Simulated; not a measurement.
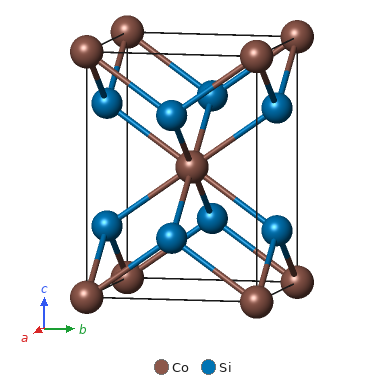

System: CoSi₂, space group Fm-3m (No. 225). The picture shows the cell.

The given structure:
```xyz
6
Lattice="2.6799 2.6799 0.0000 -2.6799 2.6799 0.0000 0.0000 0.0000 5.3599" Properties=species:S:1:pos:R:3 pbc="T T T"
Co    0.0000    0.0000    0.0000
Co    0.0000    2.6799    2.6799
Si   -1.3400    1.3400    4.0199
Si    1.3400    1.3400    4.0199
Si    1.3400    1.3400    1.3400
Si   -1.3400    1.3400    1.3400
```

One of the inputs:
```
crystal:
  lattice:
    - [2.6799390584, 2.6799390584, 0.0]
    - [-2.6799390584, 2.6799390584, 0.0]
    - [0.0, 0.0, 5.3598781167]
  atoms:
    - { symbol: Co, position: [0.0, 0.0, 0.0] }
    - { symbol: Co, position: [0.5, 0.5, 0.5] }
    - { symbol: Si, position: [0.0, 0.5, 0.75] }
    - { symbol: Si, position: [0.5, 0.0, 0.75] }
    - { symbol: Si, position: [0.5, 0.0, 0.25] }
    - { symbol: Si, position: [0.0, 0.5, 0.25] }
basis:
  ecutwfc: 420
kpoints:
  mp_grid: { grid: [10, 10, 8] }
hamiltonian:
  xc: pbe
scf:
  occupations: { method: gaussian, width: 0.1 }
output:
  forces: true
  stress: true
  eigenvalues: true
```

Launched with:
```bash
dft run input.yaml --threads 1 --pin off --max-ram 2560MiB --backend cpu --events-out ev --progress --plain --runs-dir out
```

Computed with an electronic-structure code: energy, stress and cell of a relaxed crystal along a series of strains, atoms and what the cell freedom names relaxed within the symmetry; plane waves with PAW datasets, Γ-centred k mesh; energies extrapolated to zero smearing. Level: PBE, no spin polarisation.

```tsv
setting	value
wave cutoff	420 eV
k mesh	10×10×8
occupations	Gaussian
smearing width	0.1 eV
strain kind	biaxial in the ab plane
cell freedom	length and tilt of c free
```

Predict the energy change and volume change against strain. The strain takes the values −4.5, −3.0, −1.5, 0.0, 1.5, 3.0, 4.5 %.

The energy rises on both sides of the starting structure, which is therefore the lowest of these points. The energy change is 34.30 meV/atom at strain −4.5 % and 34.32 meV/atom at 4.5 %; the lowest computed point is at strain 0.0 % (0.00 meV/atom), in a single well. The volume change rises from −2.93 % at strain −4.5 % to 4.25 % at 4.5 %. The solid is metallic at every point.

| strain (%) | energy change (meV/atom) | volume change (%) |
| --- | --- | --- |
| −4.5 | 34.30 | −2.93 |
| −3.0 | 15.07 | −2.08 |
| −1.5 | 3.45 | −1.09 |
| 0.0 | 0.00 | 0.00 |
| 1.5 | 4.32 | 1.28 |
| 3.0 | 15.76 | 2.66 |
| 4.5 | 34.32 | 4.25 |

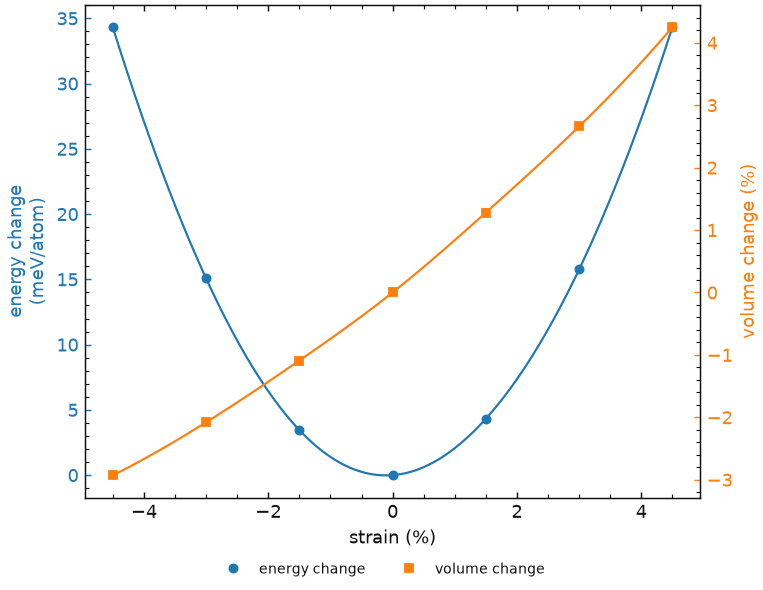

Limits of the calculation: given cell holds a small stress on this mesh; no spin polarisation, a magnetic state may lie lower.

Wall-clock times with 6 atoms in the input: PBE single point, 13 s; PBE cell relaxation (6 runs), 65 s to 1.8 min each. They ran on one thread of Arm Neoverse V2. Each time covers all that its run computed. The hosts were shared with other jobs. The program was a development build.
